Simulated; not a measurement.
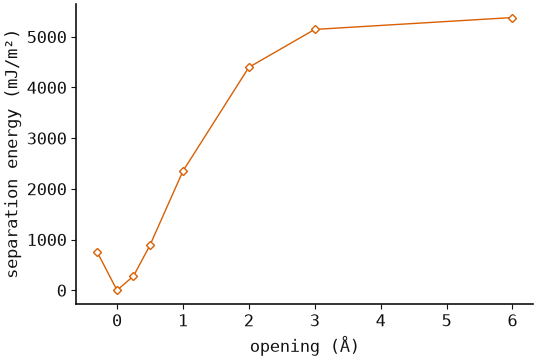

The picture above shows the separation energy against opening.

How it was computed, with an electronic-structure code: rigid opening of a crystal across a plane by lengthening cell vector c along the normal, one cut a cell, unrelaxed, by plane-wave density functional theory with PAW datasets, free energies less that of the undisturbed cell; scalar-relativistic. Level: PBEsol, no spin polarisation.

Q: For which of these solids was it computed?
A. Ga₂AsP, R3m (No. 160), 21.3 Å³/atom
B. Zr₃Si, P6_3/mmc (No. 194), 19.3 Å³/atom
C. W₃O, Pm-3n (No. 223), 14.1 Å³/atom

A: C, W₃O: separation energy from 0.0 mJ/m² to 5377.5 mJ/m². The others give: Zr₃Si, separation energy from 0.0 mJ/m² to 4007.3 mJ/m²; Ga₂AsP, separation energy from 0.0 mJ/m² to 2809.3 mJ/m².

For Ga₂AsP, limits of the calculation: gap closes along the scan on a mesh chosen for the insulator.

For W₃O, limits of the calculation: atoms far too close at some points of the scan; no spin polarisation, a magnetic state may lie lower.

Cost: 29 of the runs behind this (PBEsol single point; inputs of 12 to 16 atoms) took 8.7 s to 2.5 min of wall time each (median 55 s), on 2 threads of various AMD EPYC and Intel Xeon processors. The hosts were shared, so the times are rough. The program was a development build.
